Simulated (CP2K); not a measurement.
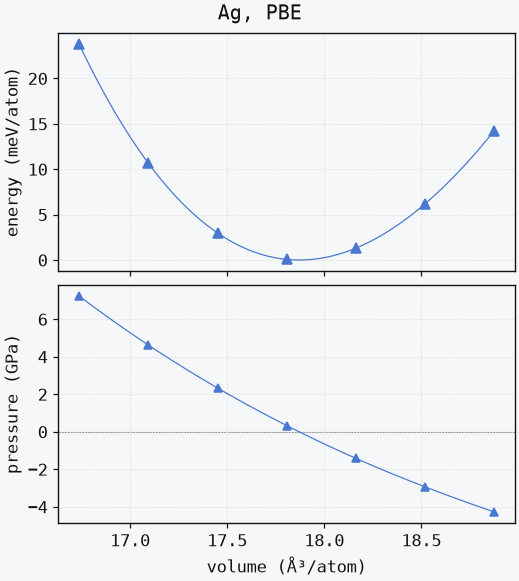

The picture above shows the energy and pressure against volume for Ag, space group P6_3/mmc (No. 194).

Structure:
```
CELL_PARAMETERS angstrom
2.93000 0.00000 0.00000
-1.46500 2.53745 0.00000
0.00000 0.00000 4.79000
ATOMIC_POSITIONS crystal
Ag 0.66667 0.33333 0.75000
Ag 0.33333 0.66667 0.25000
```

How it was computed, with CP2K 2026.2: DFT in Gaussian orbitals with a plane-wave density, no spin polarisation; energies at scaled volumes of the given cell, shape and fractions fixed, counted from the fit's minimum, third-order Birch-Murnaghan fit. Level: PBE.

```csv
setting,value
k mesh,10×10×6
occupations,Fermi–Dirac
smearing width,0.05 eV
potentials,GTH PBE with UZH TZVP basis
density cutoff,6123 eV
program settings,"ngrids 5, basis sets Ag TZVP-MOLOPT-PBE-GTH-q11, cutoff ry 450 Ry, rel cutoff ry 60 Ry"
```

> What equilibrium volume and bulk modulus follow from the curve?

A third-order Birch–Murnaghan fit gives V0 = 17.87 Å³/atom, B0 = 91.5 GPa and B′ = 5.7.

> What does the pressure do across the range?

It falls from 7.23 GPa at volume 16.74 Å³/atom to −4.28 GPa at 18.87 Å³/atom, and changes sign near 17.87 Å³/atom.

Caveats: the atomic fractions, and in a volume scan the shape, are frozen while scaling, which makes layered, chain and framework solids too stiff.

Run time: the PBE equation of state behind this (2 atoms in its input) took 22 min on one thread of Arm Neoverse N1. The host was shared with other jobs.
